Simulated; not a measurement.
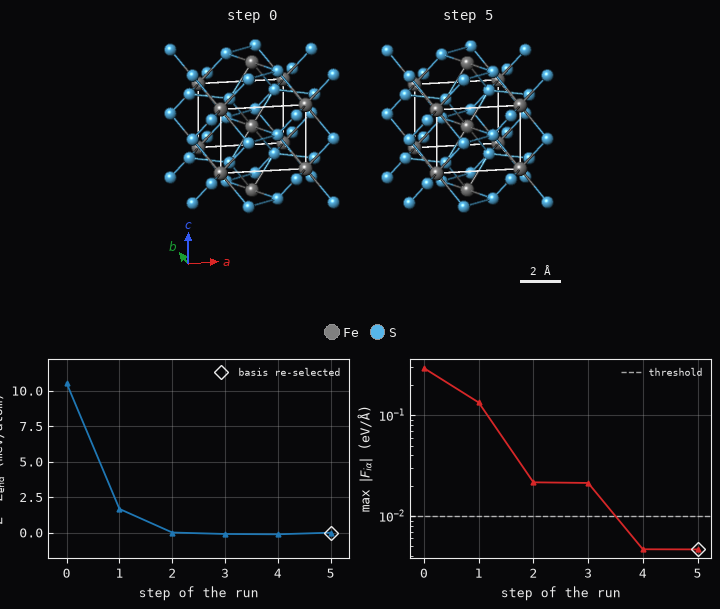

First and last geometry of a relaxation of a crystal of FeS2 (set up in Pnnm), with the history of the run. A ball-and-stick model of the cell of the calculation, seen slightly off an axis.

The run lets cell and atoms move.

Level of theory: Kohn-Sham DFT of a periodic cell, PBEsol, built-in PAW.

Input file:
```yaml
crystal:
  lattice:
    - [4.44, 0.0, 0.0]
    - [0.0, 5.39, 0.0]
    - [0.0, 0.0, 3.37]
  atoms:
    - { symbol: Fe, position: [0.5, 0.5, 0.5], spin: 3.0 }
    - { symbol: Fe, position: [0.0, 0.0, 0.0], spin: 3.0 }
    - { symbol: S, position: [0.703, 0.125, 0.5] }
    - { symbol: S, position: [0.797, 0.625, 0.0] }
    - { symbol: S, position: [0.297, 0.875, 0.5] }
    - { symbol: S, position: [0.203, 0.375, 0.0] }
hamiltonian:
  xc: pbesol
  pseudopotentials: { kind: paw }
magnetization:
  spin_polarized: true
kpoints:
  mp_grid: { grid: [6, 5, 8] }
scf:
  occupations: { method: fermi_dirac, width: 0.05 }
output:
  forces: true
  stress: true
relax:
  f_tol: 0.01
  max_steps: 40
  cell: { stress_tol: 0.05 }
```

Launched with:
```bash
dft run input.yaml --threads 2 --pin off --max-ram 5632MiB --backend cpu --events-out ev --progress --plain --runs-dir out
```

Did the run converge, and what did it change?

Answer. It converged. The largest moves relative to the cell, 0.018 Å, are those of S atoms. Fe stays in place. Cell: a 4.440 → 4.367 Å (−1.6 %), b 5.390 → 5.333 Å (−1.1 %), c 3.370 → 3.344 Å (−0.8 %). Volume −3.4 %. Some distances before and after: Fe–S 2.243 → 2.209 Å, Fe–S 2.213 → 2.192 Å. The space group stays Pnnm (No. 58). Over 4 accepted moves (5 points after the start) the energy falls by 10.5 meV per atom. Largest force component: 0.29 eV/Å at the start, 0.0046 eV/Å at the end. Pressure: −5.78 GPa at the start and 0.01 GPa at the end. The SCF was repeated once at an unchanged geometry on a basis and grid sized afresh for the cell, which shifted the energy by 0.1 meV per atom at most. The program noted that the starting moments weren't kept.

Limits of the set-up: only the magnetic order of this start and cell was tried (total moment 0.0 μB per cell).

Cost: the PBEsol cell relaxation behind this (6 atoms in its input) took 38 s on 2 threads of Intel Xeon 6975P-C (Granite Rapids), with a peak memory of 0.63 GiB. The host was shared, and the program was a development build.
